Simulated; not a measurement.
# AlGa3N4: geometry relaxation (part 2 of 2)

Continued. System: AlGa3N4 (P-42m, 8 atoms in the cell). Method: DFT r2SCAN, scalar-relativistic, plane waves, PAW, no spin polarisation; cutoff 500 eV, 6×6×6 k-mesh, Gaussian smearing of 0.02 eV. The structure derives from a Materials Project entry. It belongs to a series of runs on one base structure; here: biaxial strain in the a-b plane, c and atoms relaxed: +3.0 %.

Geometry of the input (Å; fractional positions):
```
4.5993  0.0000  0.0000
0.0000  4.5993  0.0000
0.0000  0.0000  4.3850
Al 0.0000  0.0000  0.0000
Ga 0.5000  0.5000  0.0000
Ga 0.5000  0.0000  0.5000
Ga 0.0000  0.5000  0.5000
N  0.7552  0.7552  0.2444
N  0.7552  0.2448  0.7556
N  0.2448  0.7552  0.7556
N  0.2448  0.2448  0.2444
```

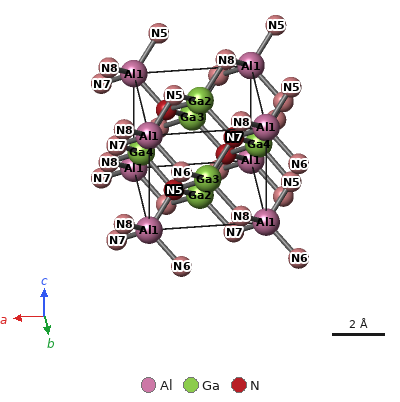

**Figure 1.** The geometry at step 2 of the log (ball-and-stick view of the cell of the calculation, seen at an oblique angle; neighbours outside the cell are drawn fainter; atoms are numbered from 1 in the order of the input).

**The program's output, continued**
```
SCF iter   1: F=—  HF=-13457.420955 eV  |F-HF|=—  |Δ(HF+E_count)|=         —  Δρ=9.30e-4  dr2=8.48e-4  dr2_τ=9.29e-4  ethr=1.29e-6  ⟨swp⟩=2.4  Hψ=7633  notcnv=0
preconditioner: auto → Resta (q_TF=auto, 2.558 Å⁻¹)  ε∞=4.3  [insulator: Δε(μ)=2.462 eV  Ē_g=16.955 eV  σ=0.020 eV  W_gap=1.00  n_scr=26 (ndim 8)  ℏωp=30.6 eV  f_vac=0.000  D(μ)=0.00/eV (n_scr^D=0)  ε∞_Penn≈4.3]
SCF iter   2: F=—  HF=-13457.421868 eV  |F-HF|=—  |Δ(HF+E_count)|=   9.13e-4  Δρ=4.39e-4  dr2=2.04e-4  dr2_τ=7.64e-6  ethr=1.29e-6  ⟨swp⟩=2.0  Hψ=3114  notcnv=0
SCF iter   3: F=—  HF=-13457.421868 eV  |F-HF|=—  |Δ(HF+E_count)|=   3.60e-7  Δρ=1.57e-4  dr2=1.70e-5  dr2_τ=7.44e-7  ethr=3.29e-7  ⟨swp⟩=2.0  Hψ=2032  notcnv=0
SCF iter   4: F=—  HF=-13457.421874 eV  |F-HF|=—  |Δ(HF+E_count)|=   5.88e-6  Δρ=8.27e-5  dr2=6.44e-6  dr2_τ=5.61e-7  ethr=2.73e-8  ⟨swp⟩=2.0  Hψ=2784  notcnv=0
SCF iter   5: F=-13457.421871 eV  HF=-13457.421872 eV  |F-HF|=8.32e-8  |Δ(HF+E_count)|=   2.42e-6  Δρ=2.28e-5  dr2=4.40e-7  dr2_τ=1.96e-8  ethr=1.29e-9  ⟨swp⟩=7.2  Hψ=11300  notcnv=0
the search or the solves at the SCF's close seem to have found levels that the self-consistency loop had missed (the run counts 1). By its estimate they hold under 1e-12 electrons; where the run keeps them, the occupations were computed again with them
SCF 3 converged in 5 iterations: F = -13457.421871 eV  dr2 = 4.40e-7
  greatest PAW one-centre occupation: 0.995 electrons in one spin orbital (limit 2), on the Ga atom at site 2 (counted from 0), in its partial waves of l = 2
relax step   3: F+E_penalty+E_count = -13457.42187145 eV  Δ(F+E_penalty+E_count) = -2.351e-3 eV  max|allowed force component| = 1.318e-3 eV/Å  Δτ_max = 0.0010 Å  P = -5.009 GPa  Ω = 91.280 Å³  energy of the carried Pulay correction = +7.423e-4 eV  fix = [a, b, gamma]  reactions: a -7.519, b -7.519 GPa  (5 SCF iters, dr2 threshold 8.00e-7 eV, accepted)
Initial wavefunctions: pseudopotential atomic-orbital guess (no wavefunctions were taken with the density)
iter 1 solved again at ethr=3.36e-8 eV; its pass at ethr=3.10e-3 eV (dr2=2.08e-5 eV) is discarded
SCF iter   1: F=—  HF=-13457.421126 eV  |F-HF|=—  |Δ(HF+E_count)|=         —  Δρ=4.80e-5  dr2=6.88e-7  dr2_τ=5.34e-7  ethr=3.36e-8  ⟨swp⟩=3.0  Hψ=10889  notcnv=0
preconditioner: auto → Resta (q_TF=auto, 2.558 Å⁻¹)  ε∞=4.3  [insulator: Δε(μ)=2.458 eV  Ē_g=16.952 eV  σ=0.020 eV  W_gap=1.00  n_scr=26 (ndim 8)  ℏωp=30.6 eV  f_vac=0.000  D(μ)=0.00/eV (n_scr^D=0)  ε∞_Penn≈4.3]
SCF iter   2: F=—  HF=-13457.421125 eV  |F-HF|=—  |Δ(HF+E_count)|=   1.37e-6  Δρ=3.15e-5  dr2=3.24e-7  dr2_τ=4.41e-8  ethr=1.11e-9  ⟨swp⟩=2.0  Hψ=2762  notcnv=0
SCF iter   3: F=—  HF=-13457.421125 eV  |F-HF|=—  |Δ(HF+E_count)|=   1.97e-7  Δρ=1.00e-5  dr2=4.01e-8  dr2_τ=4.93e-9  ethr=5.22e-10  ⟨swp⟩=2.7  Hψ=3104  notcnv=0
SCF iter   4: F=—  HF=-13457.421125 eV  |F-HF|=—  |Δ(HF+E_count)|=   2.00e-8  Δρ=2.30e-6  dr2=3.87e-9  dr2_τ=9.70e-10  ethr=6.47e-11  ⟨swp⟩=2.0  Hψ=2787  notcnv=0
SCF iter   5: F=—  HF=-13457.421125 eV  |F-HF|=—  |Δ(HF+E_count)|=   2.09e-9  Δρ=9.39e-7  dr2=6.51e-10  dr2_τ=2.49e-11  ethr=6.25e-12  ⟨swp⟩=2.0  Hψ=2560  notcnv=0
SCF iter   6: F=—  HF=-13457.421125 eV  |F-HF|=—  |Δ(HF+E_count)|=  6.42e-10  Δρ=1.71e-7  dr2=1.82e-11  dr2_τ=8.36e-13  ethr=1.05e-12  ⟨swp⟩=2.0  Hψ=2792  notcnv=0
SCF iter   7: F=-13457.421125 eV  HF=-13457.421125 eV  |F-HF|=7.28e-12  |Δ(HF+E_count)|=  2.36e-11  Δρ=4.47e-8  dr2=1.12e-12  dr2_τ=7.11e-14  ethr=1.00e-12  ⟨swp⟩=5.0  Hψ=6509  notcnv=0
SCF 4 converged in 7 iterations: F = -13457.421125 eV  dr2 = 1.12e-12
relax step   4: F+E_penalty+E_count = -13457.42112523 eV  Δ(F+E_penalty+E_count) = +7.462e-4 eV  max|allowed force component| = 1.333e-3 eV/Å  Δτ_max = 0.0000 Å  P = -5.011 GPa  Ω = 91.280 Å³  fix = [a, b, gamma]  reactions: a -7.518, b -7.518 GPa  stress off target by 3.24e-3 GPa on what of the cell is left free  SCF on the basis re-selected at this cell (its energy is not comparable with the rows above)  (7 SCF iters)
basis re-selected at this cell: Δ(F+E_penalty+E_count) = +7.462e-4 eV, ΔP = -0.001 GPa vs the last step (what re-selecting the basis moved, of the pressure what is left beyond the Pulay correction that the steps carried, after the strain that the cell walked since its last selection, with what the two solves' SCF thresholds leave and, on support functions, any second-order correction that the steps lacked; it is no measure of the basis error at this ecutwfc). This SCF's stress stands 3.24e-3 GPa from its target on what of the cell is left free (relax.cell.stress_tol is 1.50e-2 GPa) and its largest allowed force component is 1.33e-3 eV/Å (relax.f_tol is 8.00e-3 eV/Å): within both
SCF converged after 7 iterations
Free energy (F): -13457.421125 eV
Harris-Foulkes:  -13457.421125 eV  (|F-HF|=7.28e-12)
Internal energy: -13457.421125 eV  (E = F + TS)
E sigma→0 (E₀):  -13457.421125 eV
Fermi energy:    9.839976 eV
--- Per-component energies (eV) ---
  E_band       = -65.025278
  E_kinetic    = 897.152396
  E_local      = -6569.694677  (includes V_loc(G=0)·N_el)
  E_nonlocal   = 1483.016340
  E_hartree    = 3011.528107
  E_xc         = -462.483016
  E_vxc        = -547.774870  (∫ρ·V_xc dr)
  E_paw        = -7014.241055  (= ΣΔE_a)
  E_vpaw       = -1380.660493  (= ΣTr[D̂ρ^β])
  E_aug_tail   = -0.000060  (compensation charges beyond the density's cutoff)
  E_vtau       = 29.879832  (kinetic-family band-sum trace: ∫τ·v_τ [+ j·A + Jᵃ·Aᵃ] dr)
  E_ewald      = -4800.561586
  E_core_change = -2.137576  (= ΣΔE_core)
  E_smearing   = -0.000000  (= −TS)
  E_closure    = -0.000000  (closes the sum)
  Σ components = -13457.421125   (vs F -13457.421125, Δ=0.00e0)
--- Forces (eV/Å), atoms counted from 1 ---
  atom   1  Al    -0.00000000     0.00000000     0.00000000
  atom   2  Ga    -0.00000000     0.00000000     0.00000000
  atom   3  Ga    -0.00000000     0.00000000     0.00000000
  atom   4  Ga     0.00000000     0.00000000     0.00000000
  atom   5  N      0.00126094     0.00126094    -0.00133349
  atom   6  N      0.00126094    -0.00126094     0.00133349
  atom   7  N     -0.00126094     0.00126094     0.00133349
  atom   8  N     -0.00126094    -0.00126094    -0.00133349
  max |Σ_I F_I| component: 3.47e-17 eV/Å
--- Stress (GPa, compression-positive) ---
       -7.517789       0.000000       0.000000
        0.000000      -7.517789      -0.000000
        0.000000      -0.000000       0.003244
  P = ⅓ Tr σ = -5.0108 GPa (-50.108 kbar)
--- Band table (eV; the first three rows and the last of 40) ---
  k-point 0: bands = ["-7.8502", "-6.5986", "-6.5986", "-6.5790", "-5.1454", "-5.1454", "-5.1348", "-5.1075", "-5.0349", "-5.0298", "-4.9405", "-4.9222", "-4.9222", "-4.8875", "-4.8825", "-4.8217", "-3.6975", "-3.6975", "-3.4091", "2.2037", "2.5355", "3.3257", "5.6691", "5.6691", "6.1598", "6.1598", "6.1606", "6.2088", "8.3648", "8.3648", "8.6112", "11.0687", "12.1474", "12.4943", "12.4943", "15.0075", "15.8342", "17.6510", "19.7931"]
  k-point 1: bands = ["-7.7365", "-6.6161", "-6.6026", "-6.6026", "-5.1422", "-5.1422", "-5.1258", "-5.0899", "-5.0229", "-5.0192", "-4.9530", "-4.9530", "-4.9378", "-4.8968", "-4.8821", "-4.8297", "-3.6715", "-3.6362", "-3.6362", "2.3387", "2.7076", "3.5781", "5.8170", "5.8170", "5.8568", "5.8568", "5.8592", "5.9052", "7.8493", "8.1616", "8.1616", "11.8838", "12.5460", "13.1489", "13.1489", "15.2127", "16.2937", "17.8982", "19.2431"]
  k-point 2: bands = ["-7.4355", "-6.7519", "-6.6104", "-6.6104", "-5.1271", "-5.1271", "-5.0892", "-5.0631", "-5.0176", "-5.0176", "-4.9980", "-4.9849", "-4.9259", "-4.8931", "-4.8826", "-4.8503", "-4.2208", "-3.5166", "-3.5166", "2.6922", "3.0644", "4.2497", "5.1204", "5.3274", "5.3274", "5.3653", "6.2545", "6.2545", "6.6290", "7.6212", "7.6212", "13.1812", "13.4976", "14.6109", "14.6109", "15.7025", "17.2214", "17.5507", "19.0502"]
  k-point 39: bands = ["-6.9475", "-6.7538", "-6.7538", "-6.7398", "-5.1595", "-5.1251", "-5.1251", "-5.0886", "-5.0533", "-4.9725", "-4.9448", "-4.9448", "-4.8645", "-4.8645", "-4.8352", "-4.0846", "-4.0834", "-4.0834", "-3.6386", "1.6193", "1.6193", "1.6321", "2.2118", "7.2534", "7.2534", "7.4809", "7.5443", "7.5970", "7.9421", "7.9641", "7.9641", "13.7292", "13.7497", "13.7497", "15.0688", "18.0968", "18.0968", "18.1506", "18.5047"]
--- Relaxed structure (3 steps of the walk, 3 accepted, 1 SCFs on fresh bases) ---
  F+E_penalty+E_count = -13457.42112523 eV   max|allowed force component| = 1.333e-3 eV/Å   (the final SCF, on the basis selected at the relaxed cell)
  cell:  # Å, volume = 91.2799 Å³
    - [4.5993047784, 0.0, 0.0]
    - [0.0, 4.5993047784, -3.522261288807563e-33]
    - [0.0, -3.358117073377974e-33, 4.315098613223448]
  atoms:
    - { symbol: Al, position: [6.629955519443166e-21, -7.24454326306137e-71, -7.726696294506921e-22] }
    - { symbol: Ga, position: [0.5, 0.5, -7.726696294506921e-22] }
    - { symbol: Ga, position: [0.5, 4.276423536147513e-50, 0.5] }
    - { symbol: Ga, position: [6.629955519443003e-21, 0.5, 0.5] }
    - { symbol: N, position: [0.7550838659105129, 0.7550838659105129, 0.24415134507347686] }
    - { symbol: N, position: [0.7550838659105129, 0.24491613408948715, 0.7558486549265232] }
    - { symbol: N, position: [0.24491613408948715, 0.7550838659105129, 0.7558486549265232] }
    - { symbol: N, position: [0.24491613408948715, 0.24491613408948715, 0.24415134507347686] }
```

**Trajectory as extended XYZ (Å, eV, eV/Å), 4 frames, from step=1 to step=4**
```
8
Lattice="4.5993 0.0000 0.0000 0.0000 4.5993 0.0000 0.0000 0.0000 4.3850" Properties=species:S:1:pos:R:3:forces:R:3 step=1 energy=-13457.40389 pressure_GPa=-7.67
Al    0.0000    0.0000    0.0000    0.0000   0.0000   0.0000
Ga    2.2997    2.2997    0.0000    0.0000   0.0000   0.0000
Ga    2.2997    0.0000    2.1925    0.0000   0.0000   0.0000
Ga    0.0000    2.2997    2.1925    0.0000   0.0000   0.0000
N     3.4735    3.4735    1.0718   -0.0062  -0.0062  -0.0124
N     3.4735    1.1258    3.3132   -0.0062   0.0062   0.0124
N     1.1258    3.4735    3.3132    0.0062  -0.0062   0.0124
N     1.1258    1.1258    1.0718    0.0062   0.0062  -0.0124
8
Lattice="4.5993 0.0000 0.0000 0.0000 4.5993 0.0000 0.0000 0.0000 4.3393" Properties=species:S:1:pos:R:3:forces:R:3 step=2 energy=-13457.41952 pressure_GPa=-5.95
Al    0.0000    0.0000    0.0000    0.0000   0.0000   0.0000
Ga    2.2997    2.2997    0.0000    0.0000   0.0000   0.0000
Ga    2.2997    0.0000    2.1697    0.0000   0.0000   0.0000
Ga    0.0000    2.2997    2.1697    0.0000   0.0000   0.0000
N     3.4729    3.4729    1.0604    0.0021   0.0021  -0.0179
N     3.4729    1.1264    3.2789    0.0021  -0.0021   0.0179
N     1.1264    3.4729    3.2789   -0.0021   0.0021   0.0179
N     1.1264    1.1264    1.0604   -0.0021  -0.0021  -0.0179
8
Lattice="4.5993 0.0000 0.0000 0.0000 4.5993 0.0000 0.0000 0.0000 4.3151" Properties=species:S:1:pos:R:3:forces:R:3 step=3 energy=-13457.42187 pressure_GPa=-5.01
Al    0.0000    0.0000    0.0000    0.0000   0.0000   0.0000
Ga    2.2997    2.2997    0.0000    0.0000   0.0000   0.0000
Ga    2.2997    0.0000    2.1575    0.0000   0.0000   0.0000
Ga    0.0000    2.2997    2.1575    0.0000   0.0000   0.0000
N     3.4729    3.4729    1.0535    0.0012   0.0012  -0.0013
N     3.4729    1.1264    3.2616    0.0012  -0.0012   0.0013
N     1.1264    3.4729    3.2616   -0.0012   0.0012   0.0013
N     1.1264    1.1264    1.0535   -0.0012  -0.0012  -0.0013
8
Lattice="4.5993 0.0000 0.0000 0.0000 4.5993 0.0000 0.0000 0.0000 4.3151" Properties=species:S:1:pos:R:3:forces:R:3 step=4 energy=-13457.42113 pressure_GPa=-5.01
Al    0.0000    0.0000    0.0000    0.0000   0.0000   0.0000
Ga    2.2997    2.2997    0.0000    0.0000   0.0000   0.0000
Ga    2.2997    0.0000    2.1575    0.0000   0.0000   0.0000
Ga    0.0000    2.2997    2.1575    0.0000   0.0000   0.0000
N     3.4729    3.4729    1.0535    0.0013   0.0013  -0.0013
N     3.4729    1.1264    3.2616    0.0013  -0.0013   0.0013
N     1.1264    3.4729    3.2616   -0.0013   0.0013   0.0013
N     1.1264    1.1264    1.0535   -0.0013  -0.0013  -0.0013
```

**Key numbers**

- outcome: converged
- space group (tolerance 0.01 Å): P-42m (111)
- electrons treated: 62
- free energy: −13457.4211 eV
- Fermi energy: 9.840 eV
- gap on the k-point mesh: 2.46 eV
- pressure: −5.01 GPa
- final volume: 91.28 Å³
- largest force (length of the vector) at the end: 0.002 eV/Å
- final cell: a = 4.599 Å, b = 4.599 Å, c = 4.315 Å, α = 90.00°, β = 90.00°, γ = 90.00°
- hardware: 2 threads of Intel Xeon @ 2.50GHz (Skylake/Cascade Lake), 189 GiB of memory available, shared host
- wall time: 1.9 min (CPU time 3.6 min)
- peak memory: 0.6 GiB
